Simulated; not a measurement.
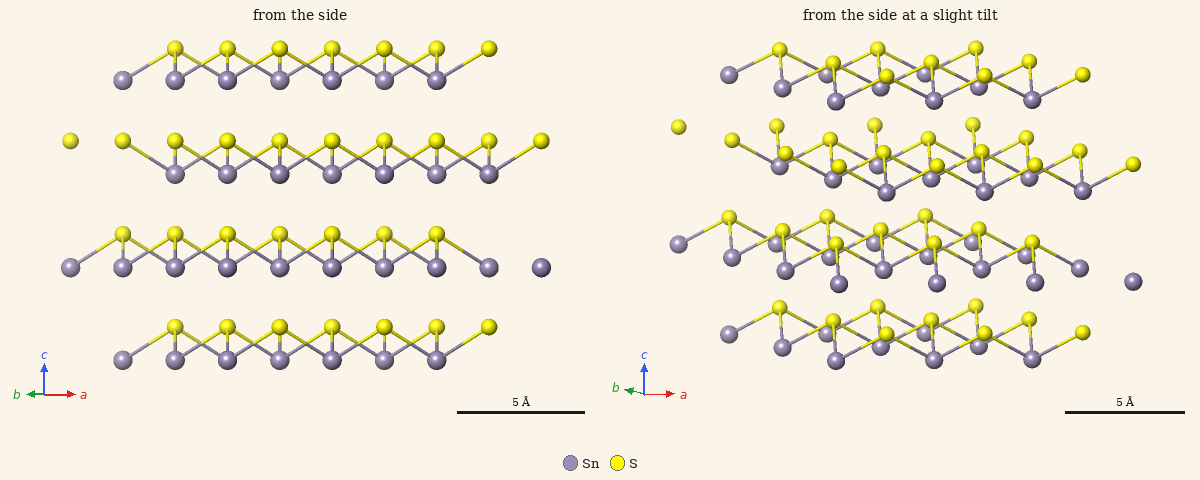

A ball-and-stick picture of a periodic slab, seen from the side and from the side at a slight tilt. The surface normal points up in side views; the vacuum is left out. 3×3 cells are drawn in the plane, with atoms at the edges repeated.

The cell holds 4 Sn, 4 S. The slab was cut from bulk SnS (Fm-3m).

> Which species face the vacuum on either side?

The top face ends in S, the bottom face in Sn. The faces differ, so the slab can carry a dipole.

> How far apart are the outermost atoms along the normal?

About 12 Å from the lowest to the highest atom.

> How many atomic planes are there, and what do they hold from the top down?

Eight planes: S / Sn / S / Sn / S / Sn / S / Sn.

> Name the surface by its Miller indices.

(1 1 1).

Results below were computed with an electronic-structure code, DFT PBE, scalar-relativistic, plane waves, PAW; the settings were plane waves up to 420 eV, Brillouin-zone sampling on a 9×9×1 mesh, Gaussian smearing of 0.05 eV, no spin polarisation.

> What is the work function on either side?

5.95 eV at the top and 3.41 eV at the bottom.

Origin of the cell: a structure as deposited in the Crystallography Open Database, from which, or from its relaxed cell, a slab was cut. The atoms were relaxed in a fixed cell with the program, DFT PBE, scalar-relativistic, plane waves, PAW.

Time and hardware: the PBE relaxation behind this (8 atoms in its input) took 3.6 min of wall time on one thread of Arm Neoverse V2, with a peak memory of 0.58 GiB. Command: `dft run input.yaml --threads 1 --pin off --max-ram 2560MiB --backend cpu --events-out ev --progress --plain --runs-dir out`. The host was shared, and the program was a development build.
